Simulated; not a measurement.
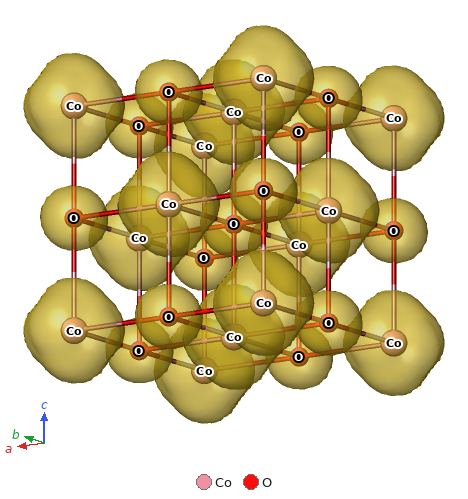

Figure 1: CoO. Isosurfaces of the spin density (up minus down) at +0.1 (yellow) and −0.1 e/Å³ (cyan), seen at an oblique angle. Sticks mark near contacts.

Space group Fm-3m; spin-polarised.

Computed with an electronic-structure code, DFT PBEsol, scalar-relativistic, plane waves, PAW.

The density is the valence pseudo-density of a PAW calculation; it isn't the true density close to the nuclei.

Which atoms carry the moments, and with what signs?

Answer. The largest spin moments sit on Co: +2.3 μB (×4) in one cell of 8 atoms, with smaller moments on other sites: O (up to +0.29 μB): parallel moments (a ferromagnetic arrangement) in this solution. The cell of the calculation (4 atoms) carries 5.5 μB of net spin moment. Only one sign reaches the isovalue.

The PBEsol single point behind this (4 atoms in its input) took 52 s of wall time on 2 threads of virtual AMD Turin (Zen 5), with a peak memory of 1.1 GiB. The host was shared, so the time is rough. The program was a development build.
